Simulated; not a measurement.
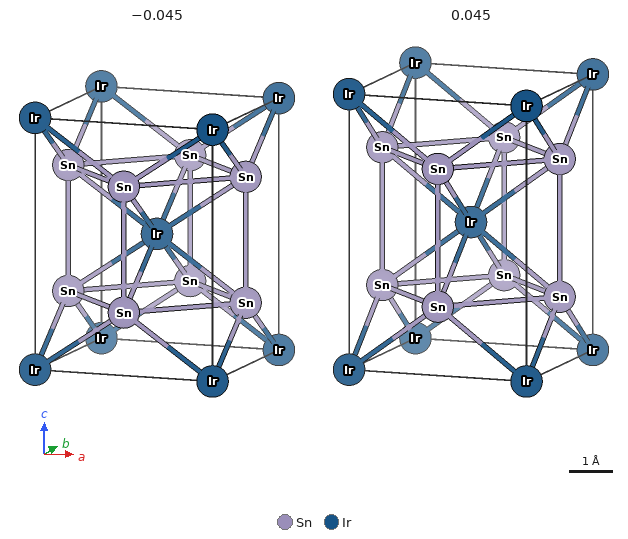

A crystal of Sn$_{2}$Ir (set up in Fm-3m), under strain along c alone (the other axes held, atoms fixed by symmetry), with energies (extrapolated to zero smearing) counted from the relaxed crystal, which is the row at zero; the cubic crystal is set up in a tetragonal cell with a = a(cubic)/√2 and c = a(cubic). The picture shows the first and the last member. Style: ball-and-stick. Shown: the cell of the calculation, slightly off an axis.

Computed with an electronic-structure code: DFT PBEsol, scalar-relativistic, plane waves, PAW. (plane-wave cutoff 420 eV; k-point mesh 8 × 8 × 6; occupations gaussian; smearing width 0.1 eV; no spin polarisation)

```tsv
strain	energy (meV/atom)	a (Å)	c (Å)
−0.045	25.15	4.488	6.062
−0.03	?	?	?
−0.015	2.32	4.488	6.252
0.0	0.00	4.488	6.347
0.015	2.61	4.488	6.443
0.03	9.59	4.488	6.538
0.045	20.92	4.488	6.633
```

Q: Estimate the missing row from the others, and compare with the calculation.

A: A parabola through three neighbouring rows (−0.045, −0.015, 0.0) gives, with Lagrange weights, (0.3333)(25.15) + (1.0000)(2.32) + (−0.3333)(0.00) = 10.70 meV/atom. The calculation gives 10.51 meV/atom (a = 4.488 Å, c = 6.157 Å). The estimate is 0.19 meV/atom too high. From the first member to the last: Sn–Sn 3.031 → 3.317 Å, Ir–Sn 2.708 → 2.790 Å.

The whole series:

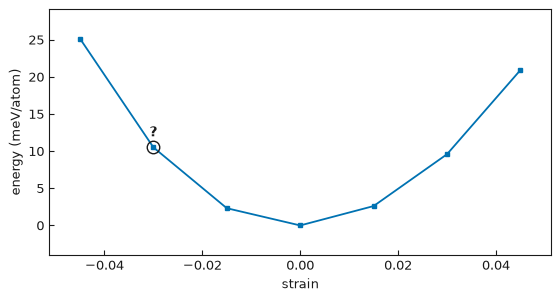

Cost: 7 of the runs behind this (PBEsol single point; inputs of 6 atoms) needed 25 to 58 s of wall time each (median 26 s), on one thread of Arm Neoverse N1 (where recorded). Launch command of the longest: `dft run input.yaml --threads 1 --pin off --max-ram 1331MiB --backend cpu --events-out ev --progress --plain --runs-dir out`. Some hosts were shared, so the times are rough. The program was a development build.
